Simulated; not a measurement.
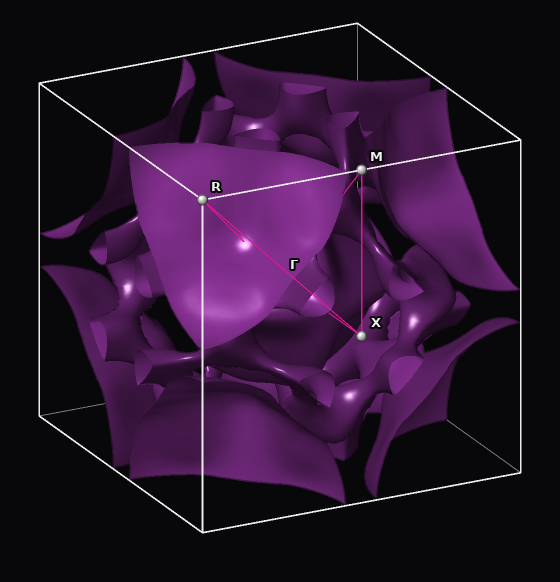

A computed Fermi surface in the first Brillouin zone. Each colour is one band. The brighter face of a sheet looks towards empty states.

> Which Bravais lattice has this zone?

Simple cubic.

> What do the sheets look like?

The yellow sheet: one hole pocket centred at Γ (2.1 % of the zone).
The pink sheet: one hole pocket centred at R (32 % of the zone), one hole pocket centred at Γ (8.2 % of the zone) and a multiply connected open sheet, with filled and empty regions both running through the repeated zones in all directions (the band is filled at M and X and empty at Γ and R).
A pocket cut by a face of the zone is counted once with the part on the opposite face.
The shape of the surface of the pink sheet changes its kind within 0.03 eV of this level, so small parts may appear, vanish, join or separate.

The surface was computed for YPb$_{3}$ (space group Pm-3m, No. 221); other compounds with the same structure and electron count can look alike.

All numbers here come from DFT PBE, spin-orbit coupling, plane waves, PAW; levels and slopes on a dense k mesh at the converged density. Non-magnetic. With an inversion centre and no moment every band is doubly degenerate; a pair is shown and named once. k mesh for the levels: 20×20×20. Unrelaxed database geometry.

Necks and pockets thinner than about two mesh steps aren't resolved, so separate pockets may in truth be joined.

The run behind this (4 atoms in its input) took 14 min (wall time) on one thread of Arm Neoverse V1, with a peak memory of 1.8 GiB. The command was `dft run input.yaml --threads 1 --pin off --max-ram 3072MiB --backend cpu --events-out ev --progress --plain --runs-dir out`. The host was shared, so the time is rough. The program was a development build.
